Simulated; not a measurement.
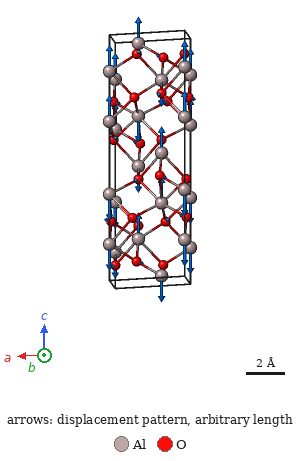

The lowest optical mode of crystalline Al2O3, space group R-3c (No. 167), at the zone centre. The blue arrows are the displacements of the atoms (eigenvector over the root of the mass), of arbitrary overall length and sign. The picture is a ball-and-stick view of the conventional cell (3 times the calculation's cell), seen from a free direction. Lengths and directions refer to the drawn axes.

Computed with an electronic-structure code, DFT r2SCAN, scalar-relativistic, plane waves, PAW. Settings: plane-wave cutoff 500 eV; k-point mesh 6 × 6 × 6; occupations gaussian; smearing width 0.05 eV; no spin polarisation.

Frequencies are those without the non-analytic (LO–TO) term.

### Is the structure stable against all modes at this point?

Yes: this softest mode has a real frequency, and so have all others here. That speaks for this wave vector alone: the rest of the zone isn't judged here. This is the A₂g mode at 306 cm⁻¹, the lowest optical level, silent by symmetry (neither infrared- nor Raman-active). Atoms of one kind move against one another, with no net shift of any sublattice; the kinetic energy is shared as Al 98 %, O 2 %.

Cost: a run of the r2SCAN phonon calculation behind this took 71 s of wall time on 2 threads of AMD EPYC 9R45 (Zen 5), with a peak memory of 1.4 GiB. Command: `dft run input.yaml --threads 2 --pin off --max-ram 5120MiB --backend cpu --events-out ev --progress --plain --runs-dir out`. The host was shared with other jobs. The program was a development build.
